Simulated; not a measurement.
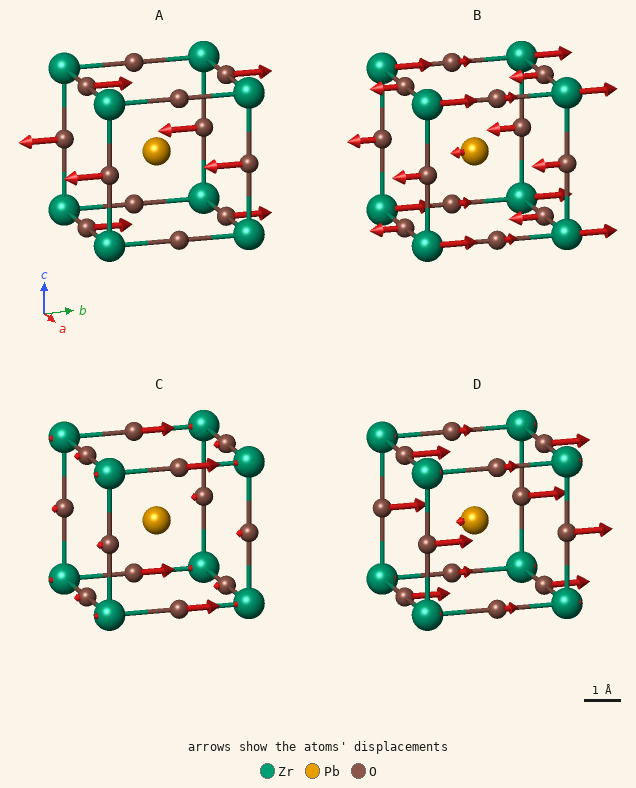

Four optical modes of a crystal of ZrPbO$_{3}$ relaxed at 8 GPa at the zone centre, in no order (one member of each degenerate set). The red arrows give the relative displacements of the atoms. The picture is a ball-and-stick view of the cell of the calculation, seen slightly off an axis. Only the shorter bonds are drawn.

All numbers below come from DFT PBEsol, scalar-relativistic, plane waves, PAW. Settings: plane-wave cutoff 420 eV; k-point mesh 8 × 8 × 8; occupations fixed; target pressure 8 GPa; no spin polarisation.

Frequencies are those without the non-analytic (LO–TO) term.

> Rank the modes by frequency, softest first.

D (143i cm⁻¹), A (38i cm⁻¹), B (142 cm⁻¹), C (613 cm⁻¹). D, T₁u: All motion is along b; the kinetic energy is shared as O 78 %, Pb 21 %, Zr 1 %. A, T₂u: The Zr and Pb atoms stay at rest; all motion is along b; atoms of one kind move against one another, with no net shift of their sublattice. B, T₁u: All motion is along b; it mainly bends the O–Zr, O–Pb bonds; the kinetic energy is shared as Zr 67 %, Pb 19 %, O 14 %. C, T₁u: The Pb atoms stay at rest; all motion is along b; it stretches short O–Zr bonds (2.04 Å); the kinetic energy is shared as O 94 %, Zr 6 %.

Cost: the PBEsol phonon run behind this needed 8.7 min on one thread of AMD EPYC 7571, with a peak memory of 1.6 GiB. Launch command: `dft run input.yaml --threads 1 --pin off --max-ram 3072MiB --backend cpu --events-out ev --progress --plain --runs-dir out`. The host was shared, so the time is rough. The program was a development build.
